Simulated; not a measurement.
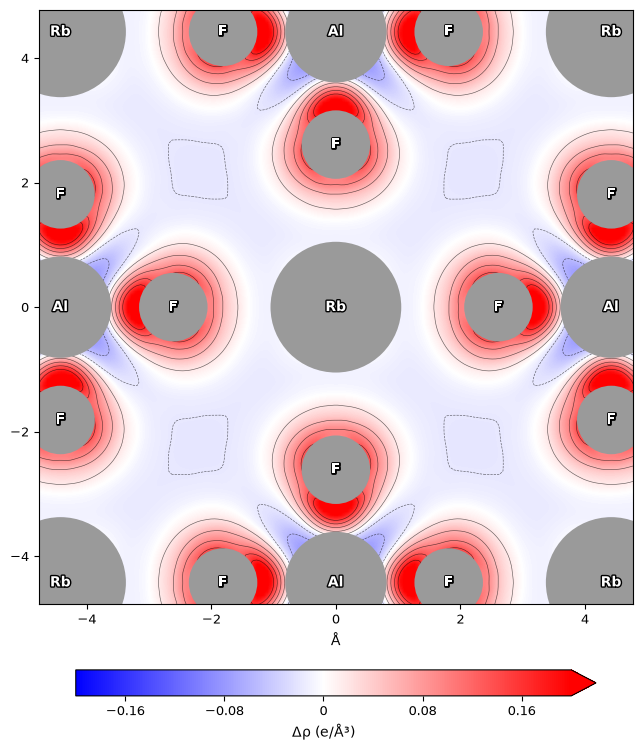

Rb₃AlF₆. Deformation density (self-consistent density less superposed neutral spherical atoms): a map on the (100) plane of the conventional cell, with grey discs over the atomic cores. Cores are masked to 1.0 Å (Rb), 0.8 Å (Al) and 0.6 Å (F).

Space group Fm-3m; the calculation finds a residual pressure of about 3 GPa at this fixed cell. The cell comes from a database of computed structures, not from a measurement.

These are results of DFT PBE, scalar-relativistic, plane waves, PAW, not measurements.

In a PAW calculation such maps are meaningful between the atoms, not at the nuclei.

The calculation's input:

```
crystal:
  lattice:
    - [0.0, 4.42230944, 4.42230944]
    - [4.42230944, 0.0, 4.42230944]
    - [4.42230944, 4.42230944, 0.0]
  atoms:
    - { symbol: Rb, position: [0.75, 0.75, 0.75] }
    - { symbol: Rb, position: [0.25, 0.25, 0.25] }
    - { symbol: Rb, position: [0.5, 0.5, 0.5] }
    - { symbol: Al, position: [0.0, 0.0, 0.0] }
    - { symbol: F, position: [0.79516394, 0.20483606, 0.20483606] }
    - { symbol: F, position: [0.20483606, 0.20483606, 0.79516394] }
    - { symbol: F, position: [0.20483606, 0.79516394, 0.79516394] }
    - { symbol: F, position: [0.20483606, 0.79516394, 0.20483606] }
    - { symbol: F, position: [0.79516394, 0.20483606, 0.79516394] }
    - { symbol: F, position: [0.79516394, 0.79516394, 0.20483606] }
basis:
  ecutwfc: 420
  fft_grid_basis: typed
kpoints:
  mp_grid: { grid: [6, 6, 6] }
hamiltonian:
  xc: pbe
  pseudopotentials: { kind: paw }
scf:
  occupations: { method: gaussian, width: 0.05 }
output:
  forces: true
  stress: true
  eigenvalues: true
  bader: true
  write_density: true
  volumetric_format: npy
  elf: true
```

Run with:

```sh
dft run input.yaml --threads 1 --pin off --max-ram 3072MiB --backend cpu --events-out ev --progress --plain --runs-dir out
```

The picture shows the conventional cell (a = 8.84 Å, b = 8.84 Å, c = 8.84 Å, α = 90.00°, β = 90.00°, γ = 90.00°).

Q: Where does charge go when the atoms form this crystal?

A: Al–F (1.81 Å): Δρ is +0.11 e/Å³ at the midpoint (close to a masked core, so read it with care).
F–Rb (2.61 Å): Δρ is −0.006 e/Å³ at the midpoint, so little or no bond charge builds up halfway.
Over the whole cell, outside the masked cores, the largest gain, 0.25 e/Å³, lies 0.7 Å from a fluorine nucleus and 1.2 Å from an aluminium one, and the largest loss lies at the edge of the masked core of Al.
In all about 0.21 e an atom is rearranged against the free atoms.
Bader charges: Rb +0.90, Al +2.60 and F −0.88 e.

Cost: the run behind this (10 atoms in its input) took 48 s of wall time on one thread of Arm Neoverse V2, with a peak memory of 0.44 GiB. The host was shared with other jobs. The program was a development build.
